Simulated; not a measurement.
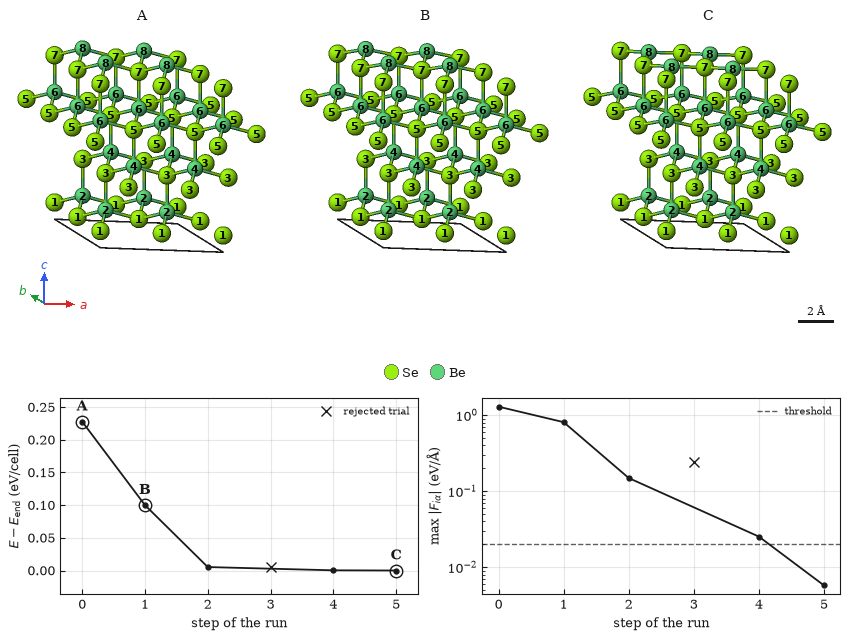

Frames of a constrained relaxation of a slab of composition BeSe, marked on the history of the run. A ball-and-stick model of the 2 × 2 repeat of the cell, outlined in the plane, without the vacuum, seen slightly off an axis.

The slab is the (1 1 1) face of BeSe. The run lets the atoms move in a fixed cell, from this start: the (1 1 1) slab of BeSe, cut from the database cell, not relaxed. 4 atoms are held fixed.

Level of theory: Kohn-Sham DFT of a periodic cell, PBE with D3(BJ), built-in PAW.

Input file:
```yaml
crystal:
  lattice:
    - [3.5850313806, 0.0, 0.0]
    - [-1.7925156903, 3.104728249, 0.0]
    - [0.0, 0.0, 24.5132890606]
  atoms:
    - { symbol: Se, position: [0.0, 0.0, 0.3059564949] }
    - { symbol: Be, position: [0.3333333333, 0.6666666667, 0.3358093419] }
    - { symbol: Se, position: [0.3333333333, 0.6666666667, 0.4253678827] }
    - { symbol: Be, position: [0.6666666667, 0.3333333333, 0.4552207296] }
    - { symbol: Se, position: [0.6666666667, 0.3333333333, 0.5447792704] }
    - { symbol: Be, position: [0.0, 0.0, 0.5746321173] }
    - { symbol: Se, position: [0.0, 0.0, 0.6641906581] }
    - { symbol: Be, position: [0.3333333333, 0.6666666667, 0.6940435051] }
hamiltonian:
  xc: pbe
  pseudopotentials: { kind: paw }
  dispersion: d3bj
kpoints:
  mp_grid: { grid: [9, 9, 1] }
scf:
  occupations: { method: fermi_dirac, width: 0.05 }
output:
  forces: true
  eigenvalues: true
relax:
  f_tol: 0.02
  max_steps: 40
  constraints: [{ sites: [0, 1, 2, 3] }]
efield:
  axis: 3
  dipole_correction: true
  ramp_width: 0.04
```

Launched with:
```bash
dft run input.yaml --threads 4 --pin off --max-ram 11264MiB --backend cpu --events-out ev --progress --plain --runs-dir out
```

Question: What happens along the run?

Answer: After 4 accepted moves (5 points after the start) the energy has fallen by 0.228 eV per cell of the calculation. The largest force component left free by the constraints goes from 1.3 to 0.0058 eV/Å. The line search rejected the trial step at point 3 of the run, counted from 0. Se7 moves most: 0.26 Å along the normal (+c). Largest moves by element: Se 0.26 Å, Be 0.22 Å. The cell stays as it was. Some distances before and after: Be6–Se7 2.195 → 2.421 Å, Be4–Se5 2.195 → 2.319 Å, Se7–Be8 2.195 → 2.084 Å, Se5–Be6 2.195 → 2.167 Å. Bond angles that change, for instance: Be6–Se7–Be8 109.5° → 96.8°, Be8–Se7–Be8 109.5° → 118.6°, Se7–Be8–Se7 109.5° → 118.6°. The run took 20 s on 4 threads of Arm Neoverse V2, on a shared host, peak memory 0.64 GiB. From step 0 to 1: Se7 moves most (0.09 Å), energy −0.128 eV per cell of the calculation. From step 1 to 5: Be8 moves most (0.19 Å), energy −0.100 eV per cell of the calculation.

```json
{"step": "0", "E − E(0), meV/atom": "0.00", "largest force component, eV/Å": "1.2923", "note": ""}
{"step": "1", "E − E(0), meV/atom": "-15.97", "largest force component, eV/Å": "0.8088", "note": ""}
{"step": "2", "E − E(0), meV/atom": "-27.81", "largest force component, eV/Å": "0.1489", "note": ""}
{"step": "3", "E − E(0), meV/atom": "-27.73", "largest force component, eV/Å": "0.2425", "note": "rejected"}
{"step": "4", "E − E(0), meV/atom": "-28.44", "largest force component, eV/Å": "0.0252", "note": ""}
{"step": "5", "E − E(0), meV/atom": "-28.47", "largest force component, eV/Å": "0.0058", "note": ""}
```
